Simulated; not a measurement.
# NbW₁₁S₂₄ (charge −1): single-point calculation (part 2 of 2)

The same run, continued: NbW₁₁S₂₄ (defect cell, 36 atoms in the cell, total charge −1); DFT PBE, scalar-relativistic, plane waves, PAW, spin-polarised; cutoff 420 eV, 2×2×2 k-mesh, Gaussian smearing of 0.05 eV, collinear spins. The structure derives from a Materials Project entry.

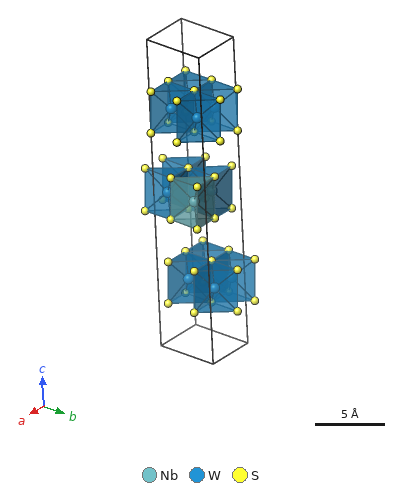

Fig. 1: The structure (polyhedral view of the cell of the calculation, with the vacuum cut short, seen slightly off an axis; polyhedra are completed across the faces of the cell). An atom can appear more than once, as a periodic image.

### Log, continued
```
--- Forces (eV/Å), atoms counted from 1 ---
  atom   1  Nb     0.05741607     0.63399392    -0.00907915
  atom   2  W     -0.49353488    -0.37863094     0.02732455
  atom   3  W      0.46459583    -0.34490680     0.00984458
  atom   4  W     -0.04857529     0.14708199    -0.00414266
  atom   5  W      0.00154320    -0.00136876     0.07652922
  atom   6  W     -0.00055622     0.00030732     0.08516479
  atom   7  W      0.00054854     0.00352563     0.07378573
  atom   8  W     -0.00153053    -0.00212539     0.07647931
  atom   9  W     -0.00087449     0.00029750    -0.08203740
  atom  10  W      0.00162056    -0.00127677    -0.07340363
  atom  11  W     -0.00156084    -0.00232611    -0.07360754
  atom  12  W      0.00085720     0.00363407    -0.07053834
  atom  13  S      0.00011434    -0.00001188     0.05412382
  atom  14  S      0.00035908    -0.00068749     0.05094576
  atom  15  S     -0.00041857    -0.00048205     0.05157517
  atom  16  S     -0.00013184     0.00074763     0.05083112
  atom  17  S     -0.00012301     0.00046777     0.12978691
  atom  18  S     -0.00018665    -0.00047434     0.13520511
  atom  19  S      0.00025694    -0.00074591     0.13604798
  atom  20  S      0.00017445     0.00087666     0.13678677
  atom  21  S     -0.02085036    -0.03712145     0.08944732
  atom  22  S      0.01032673     0.05562112     0.01367155
  atom  23  S     -0.00303572    -0.00754309    -0.05256720
  atom  24  S      0.01494364    -0.05294974     0.09622048
  atom  25  S      0.00013965     0.00021833    -0.13082798
  atom  26  S     -0.00001365    -0.00064424    -0.13765829
  atom  27  S      0.00003109    -0.00057570    -0.13871366
  atom  28  S      0.00001696     0.00106660    -0.13935314
  atom  29  S      0.00036718    -0.00009328    -0.05508388
  atom  30  S      0.00071263    -0.00088209    -0.05145950
  atom  31  S     -0.00071640    -0.00049834    -0.05266328
  atom  32  S     -0.00034350     0.00092692    -0.05176378
  atom  33  S      0.00884800     0.05495802    -0.01825030
  atom  34  S     -0.01750343    -0.03563477    -0.10190370
  atom  35  S      0.01693943    -0.04458504    -0.09684292
  atom  36  S      0.01014370     0.00984258     0.04607667
  max |Σ_I F_I| component: 4.95e-5 eV/Å
--- Band table (eV; the first three rows and the last of 16) ---
  k-point 0 ↑: bands = ["-68.9575", "-68.9572", "-68.9411", "-68.9408", "-68.9408", "-68.9405", "-68.9403", "-68.9400", "-66.7546", "-66.7425", "-66.7410", "-47.3016", "-33.4189", "-33.4186", "-33.4185", "-33.4185", "-33.4183", "-33.4182", "-33.2389", "-33.2387", "-33.1776", "-33.1773", "-33.1772", "-33.1769", "-33.1766", "-33.1764", "-33.1653", "-33.1651", "-33.1649", "-33.1649", "-33.1647", "-33.1645", "-33.0864", "-33.0864", "-33.0861", "-33.0861", "-31.2441", "-31.1001", "-31.0880", "-31.0589",
      "-31.0140", "-31.0088", "-30.9274", "-30.9230", "-30.9196", "-23.4906", "-23.4692", "-23.4659", "-9.8059", "-9.8055", "-8.1632", "-8.1625", "-7.7098", "-7.7096", "-7.7095", "-7.7094", "-7.7091", "-7.7090", "-7.5027", "-7.4043", "-7.4042", "-7.4039", "-7.4037", "-7.4035", "-7.4033", "-5.9802", "-5.5072", "-5.3623", "-5.3533", "-5.3227", "-5.2043", "-5.1332", "-1.5200", "-1.5199", "-1.5197", "-1.5196", "-1.5195", "-1.5193", "-1.3846", "-1.3792",
      "-0.1779", "-0.1776", "-0.1774", "-0.1772", "-0.1770", "-0.1768", "0.5515", "0.5520", "0.5522", "0.5523", "0.5525", "0.5526", "0.6958", "0.7018", "0.7479", "1.1753", "1.5518", "1.5521", "1.5523", "1.5523", "1.5526", "1.5528", "1.9449", "1.9828", "2.1109", "2.1109", "2.1115", "2.1115", "2.1200", "2.7056", "2.7262", "2.7394", "2.7893", "2.8405", "2.8416", "2.8432", "2.8547", "2.8688", "2.8745", "2.8798",
      "3.3425", "3.3425", "3.3429", "3.3430", "3.6827", "3.6839", "3.6843", "3.6843", "3.6844", "3.6849", "3.7518", "3.8886", "3.9038", "4.0509", "4.0510", "4.0511", "4.0516", "4.0520", "4.0524", "4.4878", "4.4932", "4.5931", "4.7771", "4.9132", "4.9269", "4.9531", "5.3048", "5.7085", "5.7537", "5.8797", "5.9101", "5.9335", "6.2860", "6.3600", "6.3961", "7.1992", "7.8273", "7.8273", "7.8276", "7.8276",
      "7.8276", "7.8280", "7.8295", "7.8295", "7.8299", "7.8299", "8.0186", "8.0186", "8.0189", "8.0189", "8.2700", "8.2704", "8.2713", "8.2719", "8.2721", "8.2725", "8.3770", "8.9878", "8.9895", "8.9899", "8.9907", "8.9916", "8.9928", "9.1175", "9.6848", "9.6850", "9.6851", "9.6855", "9.6855", "9.6858", "9.9928", "10.0338", "10.0347"]
  k-point 1 ↑: bands = ["-68.9575", "-68.9572", "-68.9411", "-68.9408", "-68.9408", "-68.9405", "-68.9403", "-68.9400", "-66.7546", "-66.7425", "-66.7410", "-47.3016", "-33.4189", "-33.4186", "-33.4185", "-33.4185", "-33.4183", "-33.4182", "-33.2389", "-33.2387", "-33.1776", "-33.1773", "-33.1772", "-33.1769", "-33.1766", "-33.1764", "-33.1653", "-33.1651", "-33.1649", "-33.1649", "-33.1647", "-33.1645", "-33.0865", "-33.0864", "-33.0861", "-33.0861", "-31.2441", "-31.1001", "-31.0880", "-31.0589",
      "-31.0140", "-31.0088", "-30.9274", "-30.9230", "-30.9196", "-23.4906", "-23.4692", "-23.4659", "-9.8059", "-9.8055", "-8.1632", "-8.1625", "-7.7098", "-7.7096", "-7.7095", "-7.7094", "-7.7091", "-7.7090", "-7.5027", "-7.4043", "-7.4042", "-7.4039", "-7.4037", "-7.4035", "-7.4033", "-5.9802", "-5.5072", "-5.3623", "-5.3533", "-5.3227", "-5.2043", "-5.1332", "-1.5200", "-1.5199", "-1.5197", "-1.5196", "-1.5195", "-1.5193", "-1.3846", "-1.3792",
      "-0.1779", "-0.1776", "-0.1774", "-0.1772", "-0.1770", "-0.1768", "0.5515", "0.5520", "0.5522", "0.5523", "0.5525", "0.5526", "0.6958", "0.7018", "0.7479", "1.1753", "1.5518", "1.5521", "1.5523", "1.5523", "1.5526", "1.5528", "1.9449", "1.9828", "2.1109", "2.1109", "2.1115", "2.1115", "2.1200", "2.7056", "2.7262", "2.7394", "2.7892", "2.8405", "2.8416", "2.8432", "2.8547", "2.8688", "2.8745", "2.8798",
      "3.3425", "3.3425", "3.3429", "3.3430", "3.6827", "3.6839", "3.6843", "3.6843", "3.6844", "3.6849", "3.7518", "3.8886", "3.9038", "4.0509", "4.0510", "4.0511", "4.0516", "4.0520", "4.0524", "4.4878", "4.4932", "4.5930", "4.7771", "4.9132", "4.9272", "4.9531", "5.3046", "5.7086", "5.7537", "5.8797", "5.9101", "5.9335", "6.2860", "6.3600", "6.3961", "7.1992", "7.8273", "7.8273", "7.8276", "7.8276",
      "7.8276", "7.8280", "7.8295", "7.8295", "7.8299", "7.8299", "8.0186", "8.0186", "8.0189", "8.0189", "8.2700", "8.2704", "8.2713", "8.2719", "8.2721", "8.2725", "8.3769", "8.9879", "8.9896", "8.9899", "8.9907", "8.9915", "8.9928", "9.1177", "9.6848", "9.6850", "9.6851", "9.6855", "9.6855", "9.6858", "9.9928", "10.0337", "10.0345"]
  k-point 2 ↑: bands = ["-68.9492", "-68.9490", "-68.9489", "-68.9488", "-68.9408", "-68.9406", "-68.9405", "-68.9403", "-66.7508", "-66.7454", "-66.7419", "-47.3017", "-33.3576", "-33.3575", "-33.3572", "-33.3571", "-33.2550", "-33.2549", "-33.2547", "-33.2545", "-33.2283", "-33.2282", "-33.2280", "-33.2279", "-33.2083", "-33.2080", "-33.2080", "-33.2077", "-33.1773", "-33.1770", "-33.1770", "-33.1767", "-33.1260", "-33.1258", "-33.1256", "-33.1255", "-31.1703", "-31.0710", "-31.0426", "-31.0294",
      "-31.0251", "-31.0236", "-31.0098", "-30.9918", "-30.9215", "-23.4961", "-23.4767", "-23.4663", "-8.8866", "-8.8864", "-8.8862", "-8.8860", "-7.8254", "-7.8252", "-7.8249", "-7.8247", "-7.7378", "-7.7376", "-7.7374", "-7.7371", "-7.3826", "-7.3825", "-7.3819", "-7.3817", "-6.7164", "-6.4770", "-5.6998", "-5.6046", "-5.4628", "-5.3824", "-5.1981", "-5.1604", "-0.7450", "-0.7446", "-0.7446", "-0.7442", "-0.5152", "-0.5146", "-0.5129", "-0.5121",
      "-0.2846", "-0.2843", "-0.2843", "-0.2839", "0.4648", "0.4657", "0.4659", "0.4669", "0.8169", "0.8169", "0.8183", "0.8186", "1.0911", "1.0971", "1.1095", "1.1106", "1.3967", "1.4029", "1.4102", "1.4105", "1.4861", "1.5559", "1.6623", "1.6636", "1.6645", "1.6650", "1.7228", "1.8998", "1.9321", "1.9824", "2.2754", "2.2758", "2.2759", "2.2764", "2.6228", "2.8342", "2.9520", "2.9523", "2.9525", "2.9529",
      "2.9861", "3.0370", "3.0420", "3.0539", "3.0578", "3.1063", "3.2030", "3.2666", "3.3168", "3.3453", "3.3836", "3.4732", "3.6189", "3.6654", "3.9440", "3.9475", "4.1243", "4.1250", "4.1267", "4.1287", "4.3678", "4.3696", "4.3699", "4.3715", "4.4117", "4.7932", "5.0646", "5.1741", "5.2040", "5.3183", "5.4036", "5.5436", "6.2338", "6.5192", "6.6684", "6.8270", "7.2716", "7.2742", "7.2926", "7.2951",
      "7.3938", "7.3945", "7.3988", "7.4000", "7.5135", "7.5137", "7.5151", "7.5152", "8.1160", "8.1211", "8.1444", "8.1471", "8.2462", "8.2463", "8.2469", "8.2469", "8.3903", "8.3941", "8.3962", "8.3984", "9.0624", "9.0629", "9.0631", "9.0632", "9.3043", "9.5162", "9.5440", "9.6287", "9.6298", "9.6884", "9.8911", "9.9682", "10.0499"]
  k-point 7 ↓: bands = ["-68.9495", "-68.9492", "-68.9487", "-68.9485", "-68.9411", "-68.9408", "-68.9403", "-68.9401", "-66.7498", "-66.7473", "-66.7410", "-47.3017", "-33.3579", "-33.3576", "-33.3572", "-33.3569", "-33.2552", "-33.2549", "-33.2545", "-33.2542", "-33.2286", "-33.2282", "-33.2278", "-33.2275", "-33.2086", "-33.2083", "-33.2077", "-33.2074", "-33.1776", "-33.1773", "-33.1767", "-33.1765", "-33.1263", "-33.1259", "-33.1256", "-33.1253", "-31.1735", "-31.0746", "-31.0459", "-31.0218",
      "-31.0197", "-31.0140", "-31.0123", "-30.9965", "-30.9266", "-23.5003", "-23.4726", "-23.4663", "-8.8866", "-8.8864", "-8.8862", "-8.8860", "-7.8252", "-7.8251", "-7.8250", "-7.8249", "-7.7378", "-7.7376", "-7.7374", "-7.7371", "-7.3823", "-7.3822", "-7.3821", "-7.3820", "-6.7275", "-6.4629", "-5.7301", "-5.5520", "-5.4619", "-5.3856", "-5.2686", "-5.1115", "-0.7449", "-0.7448", "-0.7444", "-0.7444", "-0.5155", "-0.5144", "-0.5129", "-0.5121",
      "-0.2845", "-0.2843", "-0.2842", "-0.2840", "0.4649", "0.4656", "0.4661", "0.4667", "0.8159", "0.8177", "0.8180", "0.8189", "1.0884", "1.0992", "1.1092", "1.1110", "1.3783", "1.4043", "1.4102", "1.4105", "1.4461", "1.5609", "1.6603", "1.6635", "1.6647", "1.6652", "1.7351", "1.9225", "1.9354", "1.9961", "2.2753", "2.2758", "2.2759", "2.2764", "2.6848", "2.7724", "2.9521", "2.9523", "2.9526", "2.9528",
      "3.0326", "3.0408", "3.0415", "3.0545", "3.0654", "3.1076", "3.2069", "3.2285", "3.3164", "3.3365", "3.3877", "3.5030", "3.5959", "3.6243", "3.9106", "3.9844", "4.1245", "4.1249", "4.1255", "4.1300", "4.3648", "4.3691", "4.3694", "4.3705", "4.3710", "4.8308", "5.1304", "5.1927", "5.1998", "5.2809", "5.3997", "5.5474", "6.2282", "6.5085", "6.6036", "6.8795", "7.2715", "7.2776", "7.2919", "7.2944",
      "7.3933", "7.3957", "7.3994", "7.3995", "7.5139", "7.5141", "7.5147", "7.5147", "8.1183", "8.1220", "8.1437", "8.1462", "8.2459", "8.2465", "8.2466", "8.2471", "8.3914", "8.3936", "8.3958", "8.3988", "9.0624", "9.0629", "9.0630", "9.0633", "9.3712", "9.5012", "9.5419", "9.6283", "9.6289", "9.6597", "9.7632", "10.0362", "10.0498"]
--- Löwdin populations: 36 sites ---
  site symbol       q [e]    m [muB]
     0     Nb     12.8201    -0.0000
     1      W     13.5378    -0.0000
     2      W     13.5381    -0.0000
     3      W     13.5339    -0.0000
     4      W     13.5466    -0.0000
     5      W     13.5469    -0.0000
     6      W     13.5467    -0.0000
     7      W     13.5466    -0.0000
     8      W     13.5468    -0.0000
     9      W     13.5466    -0.0000
    10      W     13.5466     0.0000
    11      W     13.5467     0.0000
    12      S      6.1671    -0.0000
    13      S      6.1670    -0.0000
    14      S      6.1670    -0.0000
    15      S      6.1669    -0.0000
    16      S      6.0797    -0.0000
    17      S      6.0792    -0.0000
    18      S      6.0794    -0.0000
    19      S      6.0787    -0.0000
    20      S      6.1769    -0.0000
    21      S      6.1693     0.0000
    22      S      6.1694    -0.0000
    23      S      6.1776    -0.0000
    24      S      6.0794    -0.0000
    25      S      6.0789    -0.0000
    26      S      6.0790    -0.0000
    27      S      6.0784    -0.0000
    28      S      6.1671    -0.0000
    29      S      6.1670    -0.0000
    30      S      6.1670    -0.0000
    31      S      6.1669    -0.0000
    32      S      6.1690     0.0000
    33      S      6.1762    -0.0000
    34      S      6.1775    -0.0000
    35      S      6.1692    -0.0000
  spilling = 0.009110 (of n_electrons = 312.000000)
--- Bader charges: 36 sites ---
  site symbol  charge [e]  shift [e]    m [muB]
     0     Nb      1.5437     0.0018     0.0000
     1      W      1.3121     0.0049     0.0000
     2      W      1.3109     0.0049     0.0000
     3      W      1.3268     0.0050     0.0000
     4      W      1.3561     0.0048     0.0000
     5      W      1.3560     0.0048     0.0000
     6      W      1.3560     0.0048     0.0000
     7      W      1.3561     0.0048     0.0000
     8      W      1.3559     0.0048     0.0000
     9      W      1.3561     0.0048     0.0000
    10      W      1.3561     0.0048     0.0000
    11      W      1.3559     0.0048     0.0000
    12      S     -0.7394     0.0024     0.0000
    13      S     -0.7392     0.0024     0.0000
    14      S     -0.7392     0.0024     0.0000
    15      S     -0.7391     0.0024     0.0000
    16      S     -0.6583     0.0024     0.0000
    17      S     -0.6583     0.0024     0.0000
    18      S     -0.6583     0.0024     0.0000
    19      S     -0.6578     0.0024     0.0000
    20      S     -0.7792     0.0019     0.0000
    21      S     -0.7474     0.0024     0.0000
    22      S     -0.7758     0.0020     0.0000
    23      S     -0.7795     0.0019     0.0000
    24      S     -0.6581     0.0024     0.0000
    25      S     -0.6580     0.0024     0.0000
    26      S     -0.6581     0.0024     0.0000
    27      S     -0.6576     0.0024     0.0000
    28      S     -0.7394     0.0024     0.0000
    29      S     -0.7392     0.0024     0.0000
    30      S     -0.7392     0.0024     0.0000
    31      S     -0.7392     0.0024     0.0000
    32      S     -0.7474     0.0024     0.0000
    33      S     -0.7792     0.0019     0.0000
    34      S     -0.7793     0.0019     0.0000
    35      S     -0.7758     0.0020     0.0000
  estimated error of the sums over rays = 3.7e-4 e
```

### Results in brief

- outcome: converged
- electrons treated: 312
- free energy: −140459.4886 eV
- Fermi energy: 7.214 eV
- gap on the k-point mesh: 0.07 eV
- net moment of the cell: 0.00 μB
- integrated absolute moment: 0.00 μB
- largest force (length of the vector): 0.637 eV/Å
- hardware: 4 threads of Arm Neoverse V1, 24 GiB of memory available, shared host
- wall time: 3.8 min (CPU time 15 min)
- peak memory: 5.2 GiB

### Notes

The program warns: some starting moments were not kept. The cell is charged and computed with a neutralising background, so its energy and pressure depend on the cell and aren't those of a real crystal. So coarse a mesh can miss the band edges, so the true gap of this method can be much smaller, or zero. Spin–orbit coupling is left out, which matters for W. The k-point mesh is coarse for a cell of this size, so the results may not be converged.
